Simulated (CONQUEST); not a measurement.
# Energy of GaN along an even scaling of the cell

System: GaN (8 atoms in the cell).
Method: Kohn-Sham DFT of a periodic cell, PBEsol, PseudoDojo NC PBEsol, no spin polarisation (CONQUEST 1.3).

The 7 runs differ only in the geometry, by an even scaling of the cell at fixed fractional positions. The structure derives from an entry of the Crystallography Open Database.

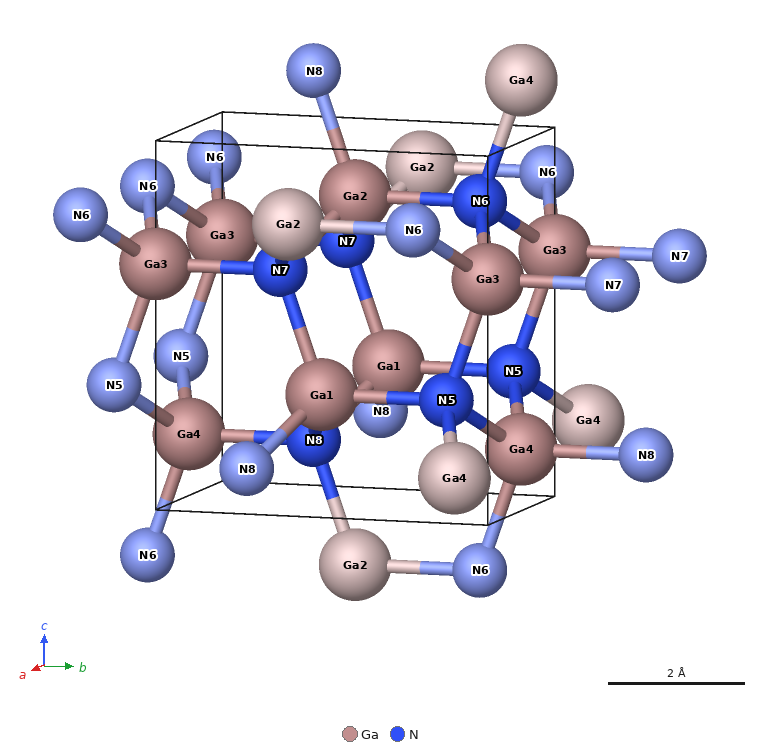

Figure 1. The structure of run 4 (ball-and-stick view of the cell of the calculation, seen slightly off an axis; neighbours outside the cell are drawn fainter; atoms are numbered from 1 in the order of the input). An atom can appear more than once, as a periodic image.

## Input of run 4
```
IO.Title GaN
IO.Coordinates coords.dat
IO.FractionalAtomicCoords T
IO.Iprint 2
IO.Iprint_init 1
General.NumberOfSpecies 2
General.PseudopotentialType hamann
AtomMove.TypeOfRun static
AtomMove.FullStress T
Grid.PointsAlongX 36
Grid.PointsAlongY 60
Grid.PointsAlongZ 60
DM.SolutionMethod diagon
Diag.MPMesh T
Diag.GammaCentred T
Diag.MPMeshX 8
Diag.MPMeshY 5
Diag.MPMeshZ 5
Diag.kT 0.00183747
minE.SCTolerance 1e-6
SC.MaxIters 100
IO.AtomChargeOutput T
%block ChemicalSpeciesLabel
1 69.720 Ga
2 14.010 N
%endblock
```

Command:
```bash
OMP_NUM_THREADS=1 Conquest
```

Lattice vectors (Å) and fractional positions of run 4:
```
   3.180000    0.000000    0.000000
   0.000000    5.166000    0.000000
   0.000000    0.000000    5.507922
Ga  0.000000  0.500000  0.333333
Ga  0.500000  0.500000  0.833333
Ga  0.000000  0.000000  0.666667
Ga  0.500000  0.000000  0.166667
N   0.000000  0.875000  0.333333
N   0.500000  0.875000  0.833333
N   0.000000  0.375000  0.666667
N   0.500000  0.375000  0.166667
```

Run 5 has the same physical settings and fractional positions; its lattice vectors (Å) are:
```
   3.201060    0.000000    0.000000
   0.000000    5.200213    0.000000
   0.000000    0.000000    5.544399
```

## Results, with one run withheld

| run | volume per atom (Å³) | free energy per atom, from the lowest run given (meV) | pressure (GPa) | gap on the mesh (eV) |
| --- | --- | --- | --- | --- |
| 1 | 10.632 | 53.40 | 19.75 | 2.49 |
| 2 | 10.858 | 29.36 | 14.19 | 2.34 |
| 3 | 11.084 | 12.87 | 9.08 | 2.18 |
| 4 | 11.310 | 3.15 | 4.86 | 2.03 |
| 5 | 11.537 | ? | ? | ? |
| 6 | 11.763 | 0.00 | −2.38 | 1.75 |
| 7 | 11.989 | 5.63 | −5.44 | 1.61 |

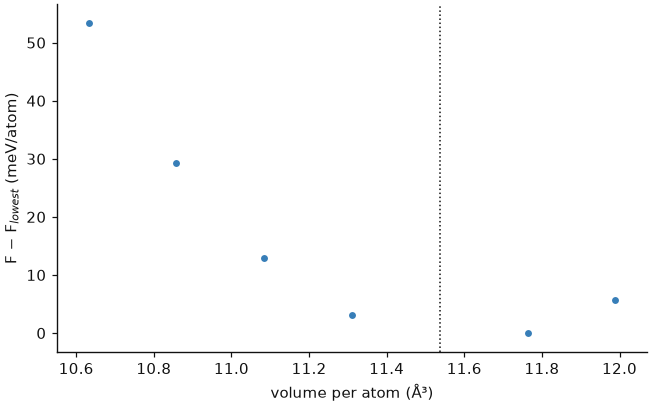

Figure 2. Free energy per atom of the runs given; the dotted line marks run 5.

Estimate the energy of run 5 from the others.

A cubic polynomial in V^(−2/3) (the Birch–Murnaghan form), fitted to the 6 runs given, misses them by at most 0.09 meV per atom. With x = V^(−2/3) − 0.19910 Å⁻², it reads F = 4.8492 + 3087 x + 4.0162e+05 x² + 1.694e+06 x³ (meV per atom). At run 5 it gives −1.00 meV per atom, and the run itself gives −0.90. The slope of the fit gives a pressure −dF/dV of 0.97 GPa there, and the run prints 1.04 GPa. The two needn't agree exactly: the fit is approximate, and the printed stress carries an error of its own. The fit has its minimum at 11.599 Å³ per atom, where V d²F/dV² gives 178 GPa. Cell shape and fractional positions are held, so this is the stiffness under even scaling; the relaxed bulk modulus wasn't computed. The gap on the mesh goes, without turning, from 2.49 eV in run 1 to 1.61 eV in run 7; run 5 has 1.89 eV. These are gaps of this functional on this mesh, which can miss the band edges; they aren't the measured gap.

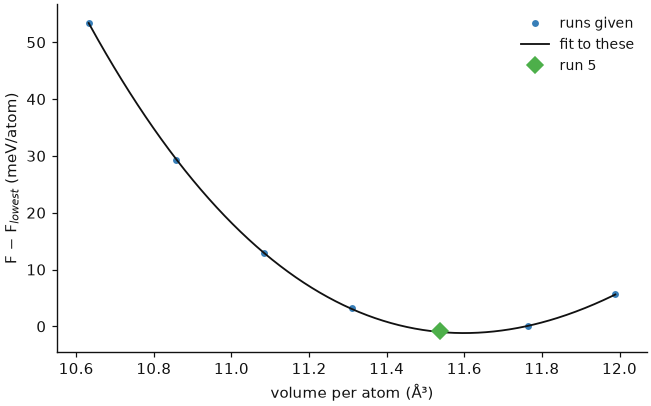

Figure 3. The fit and the withheld run.

## Some lines of the output (run 5)
```
[...]
      Using Fermi-Dirac smearing
          DFT Total Energy                 :      -346.384537822412085 Ha
          DFT Total Energy                 :      -346.749126474875879 Ha
          DFT Total Energy                 :      -346.836788547593983 Ha
          DFT Total Energy                 :      -346.837265395988481 Ha
          DFT Total Energy                 :      -346.837277473864447 Ha
          DFT Total Energy                 :      -346.837277489534131 Ha
          DFT Total Energy                 :      -346.837277490455904 Ha
      |* DFT total energy        =      -346.837277490455904 Ha
    force: Average pressure:      1.04424907 GPa
```

Notes: With a small basis of atomic orbitals these values can differ much from converged plane-wave results.

Cost: 7 timed runs behind this (PBEsol equation of state) needed 2.6 to 4 min of wall time each (median 3.2 min), on one thread of Intel Xeon 6975P-C (Granite Rapids). The hosts were shared with other jobs, which can slow a run.
